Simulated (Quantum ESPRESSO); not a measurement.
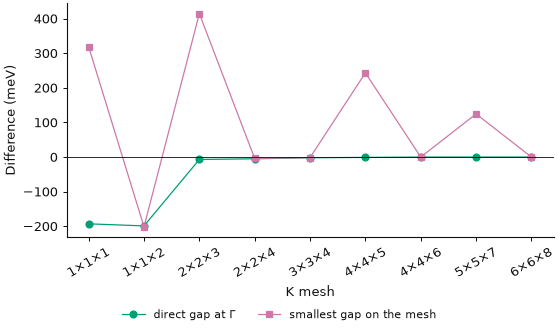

Gaps of La2O3, space group P1 (No. 1), 5 atoms in the cell, atoms moved at random, drawn with an rms of 0.05 Å (a = 6.27 Å, b = 6.27 Å, c = 3.30 Å, α = 90.00°, β = 90.00°, γ = 120.00°) as the k mesh is raised, all else fixed. The plot shows differences from the last run, and for the smallest gap from the finest mesh that holds both band edges. Method: PBE, GBRV 1.5 PBE, no spin polarisation, no spin-orbit coupling, 612 eV cutoff, cold smearing of 0.1 eV (Quantum ESPRESSO 7.5).

> How well are these gaps converged with the k mesh?

The direct gap at Γ starts −193 meV from the last run and stays within 10 meV of it from 2×2×3 on. The smallest gap needs the band edges (A and Γ) on the mesh. The meshes that have them give 1.361 eV (1×1×2), 1.559 eV (2×2×4), 1.562 eV (3×3×4), 1.563 eV (4×4×6) and 1.563 eV (6×6×8), the last being the best value; the others give 1.882 eV (1×1×1), 1.978 eV (2×2×3), 1.806 eV (4×4×5) and 1.688 eV (5×5×7).

| k mesh | direct gap at Γ (eV) | smallest gap on the mesh (eV) |
| --- | --- | --- |
| 1×1×1 | 1.882 | 1.882 |
| 1×1×2 | 1.876 | 1.361 |
| 2×2×3 | 2.068 | 1.978 |
| 2×2×4 | 2.070 | 1.559 |
| 3×3×4 | 2.073 | 1.562 |
| 4×4×5 | 2.074 | 1.806 |
| 4×4×6 | 2.075 | 1.563 |
| 5×5×7 | 2.075 | 1.688 |
| 6×6×8 | 2.075 | 1.563 |

Spin-orbit coupling is left out, which matters for La. Semilocal functionals put the empty 4f levels of La too low. LDA, GGA and most meta-GGA functionals understate gaps. The cell comes from a database of computed structures, and whether it is the stable form of this composition wasn't checked.

Timing: 9 timed runs behind this (PBE single point; inputs of 5 atoms) took 62 s to 12 min of wall time each (median 2.1 min), on one thread of Arm Neoverse V1. Launch command: `OMP_NUM_THREADS=1 pw.x -in pw.in > pw.out`. The hosts were shared with other jobs.
